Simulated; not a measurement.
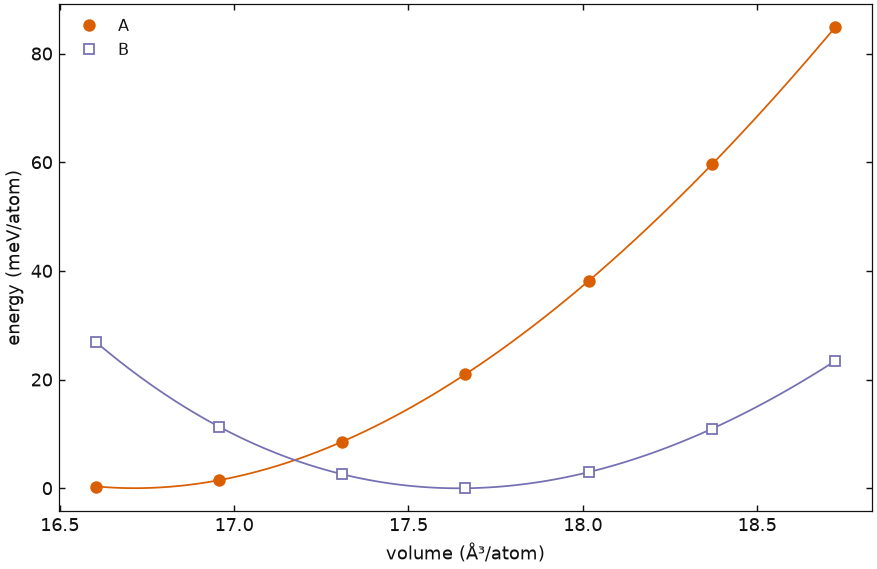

The figure compares two calculations of the energy against volume, each curve from its own zero. The first is for TiAs, space group P6_3/mmc (No. 194).

The cell holds 4 atoms.

How it was computed, with an electronic-structure code: plane-wave DFT, no spin polarisation; energies at scaled volumes of the given cell, shape and fractions fixed, counted from the fit's minimum, third-order Birch-Murnaghan fit. Level: LDA.

- k mesh: 8×8×5
- occupations: Fermi–Dirac
- smearing width: 0.05 eV
- potentials: built-in PAW
- wave cutoff: 420 eV
- density cutoff: 1680 eV

In the second, the level changes from LDA to r2SCAN. The second calculation uses wave cutoff 500.0 eV.

Question: Which of A and B is the second calculation, and what did the change do?

Answer: B. The equilibrium volume rises from 16.71 to 17.64 Å³/atom (+5.6 %) and the bulk modulus falls from 138 to 126 GPa (−8.7 %).

For both, limits of the calculation: the atomic fractions, and in a volume scan the shape, are frozen while scaling, which makes layered, chain and framework solids too stiff.

V0 and the bulk modulus come from third-order Birch–Murnaghan fits.

Wall-clock times with 4 atoms in the input: LDA single point (7 runs), 2.1 to 3.2 s each; r2SCAN single point (7 runs), 4.7 to 8.7 s each; LDA equation of state, 18 s; r2SCAN equation of state, 48 s. They ran on 2 threads of Arm Neoverse V1 or Intel Xeon at 2.7 GHz. Each time covers all that its run computed. The hosts were shared, so the times are rough. The program was a development build.
